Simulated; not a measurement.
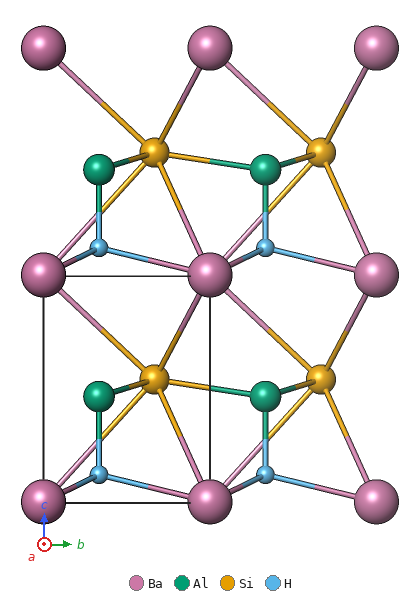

The picture looks along a close-packed row of the hexagonal mesh; c points upwards. Every atom sits on one of the three columns of the mesh; call them A, B, C in the order in which they first turn up. The sequence starts with the first layer at or above the cell's origin.

BaAlSiH: the geometry relaxed with DFT PBEsol, scalar-relativistic, plane waves, PAW.

Give the sequence of layers in one repeat, with element and column.

Answer. Ba(A) – H(B) – Al(B) – Si(C) (four layers in 5.07 Å).

Heights of the layers:

| layer | atoms (column) | height (Å) | to next (Å) |
| --- | --- | --- | --- |
| 1 | Ba(A) | 0.02 | 0.61 |
| 2 | H(B) | 0.63 | 1.75 |
| 3 | Al(B) | 2.38 | 0.38 |
| 4 | Si(C) | 2.76 | 2.34 |

Timing: the PBEsol cell relaxation behind this (4 atoms in its input) took 24 s of wall time on 4 threads (processor not recorded). The program was a development build.
